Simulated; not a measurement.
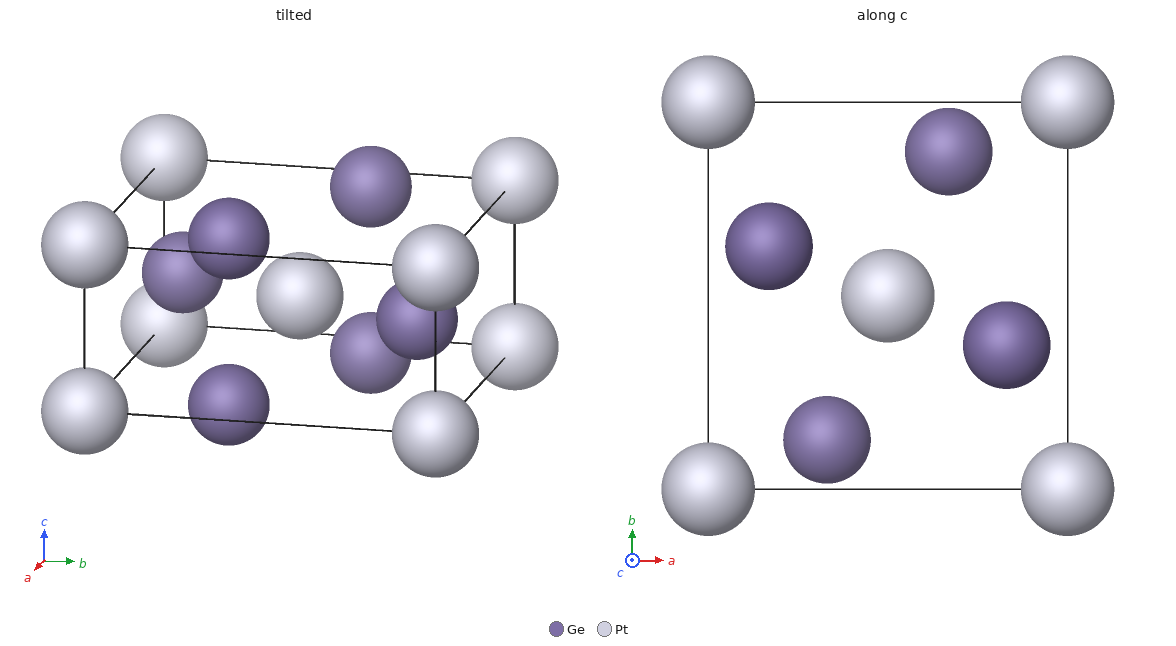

An orthographic spheres-only view of the structure, slightly off an axis and along the c axis. Thin lines show the conventional unit cell, with boundary atoms drawn in all their periodic places.

Ge$_{2}$Pt, space group Pnnm (No. 58), a = 5.825 Å, b = 6.273 Å, c = 2.998 Å, α = 90.00°, β = 90.00°, γ = 90.00°. The cell started as a structure as deposited in the Crystallography Open Database. Earlier steps of the study may have refined or changed the cell and positions. It went into a calculation with the program.

This one geometry was computed with an electronic-structure code (DFT, plane waves, PAW) at four levels of theory: PBEsol, PBE, r2SCAN and PBE with spin-orbit coupling.

Q: Which level gives the highest pressure at this volume, and what does that say about its equilibrium volume?

A: Highest: PBE (0.0 GPa) and PBE with spin-orbit coupling (-0.2 GPa), which points to the largest equilibrium volume. Lowest, with the smallest volume: PBEsol (-5.3 GPa). Levels within 0.5 GPa of each other can't be told apart.

Q: How does the band gap change with the level of theory?

A: All levels give a metal.

Q: Collect the results in a table.

A:
| level | cutoff (eV) | k-mesh of the run's cell | gap (eV) | pressure (GPa) |
| --- | --- | --- | --- | --- |
| PBEsol | 420 | 6×6×12 | metal | -5.3 |
| PBE | 420 | 6×6×12 | metal | 0.0 |
| r2SCAN | 500 | 6×6×12 | metal | -3.8 |
| PBE with spin-orbit coupling | 420 | 6×6×12 | metal | -0.2 |

Gaps are taken on the k-mesh, the band path or extra points of each run.

Wall times with 6 atoms in the input: PBEsol single point, 94 s; PBE single point, 1.7 min; r2SCAN single point, 2.6 min; PBE single point with spin-orbit coupling, 3.9 min. They ran on one thread of AMD EPYC 9R45 (Zen 5). Launch command: `dft run input.yaml --threads 1 --pin off --max-ram 2560MiB --backend cpu --events-out ev --progress --plain --runs-dir out`. This isn't a like-for-like benchmark. The hosts were shared, so the times are rough. The program was a development build.
